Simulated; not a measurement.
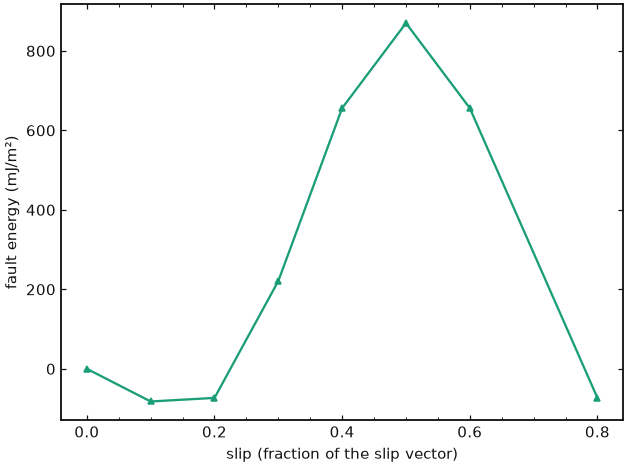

The picture above shows the fault energy against slip for W, space group Fm-3m (No. 225).

Starting cell:
```
CELL_PARAMETERS angstrom
1.99900 -1.99900 0.00000
1.99900 0.00000 -1.99900
7.99598 7.99598 7.99598
ATOMIC_POSITIONS crystal
W 0.66667 0.66667 0.08332
W 0.00000 0.00000 0.91665
W 0.33333 0.33333 0.24998
W 0.66667 0.66667 0.58332
W 0.00000 0.00000 0.41665
W 0.33333 0.33333 0.74998
```

Computed with an electronic-structure code: rigid slide of a crystal across a plane by tilting cell vector c, one fault a cell, unrelaxed, by plane-wave density functional theory with PAW datasets, free energies less that of the undisturbed cell; scalar-relativistic. Level: PBEsol, no spin polarisation.

wave cutoff 420 eV; k mesh 24×24×5; occupations Gaussian; smearing width 0.15 eV; k shift (0, 0, 0) (mesh steps); start relaxed; height of the cut 0 (fraction of cell vector c); slip vector (1, 0) (multiples of cell vectors a and b).

The points at slip 0.6 and 0.8 follow from computed ones by symmetry.

**How high is the barrier to slip, and is there a metastable fault?**

The highest fault energy among the points, a lower bound to the barrier to rigid slip along this vector, is 870 mJ/m² at slip 0.5; at slip 0.1 the energy lies below that of the undisturbed crystal (−82.2 mJ/m²), which is therefore not the lowest state along this slip.

Timing: 6 of the runs behind this (PBEsol single point; inputs of 6 atoms) took 44 s to 3.8 min of wall time each (median 2.6 min), on 2 threads of Arm Neoverse V1. Launch command: `dft run input.yaml --threads 2 --pin off --max-ram 5120MiB --backend cpu --events-out ev --progress --plain --runs-dir out`. The hosts were shared, so the times are rough. The program was a development build.
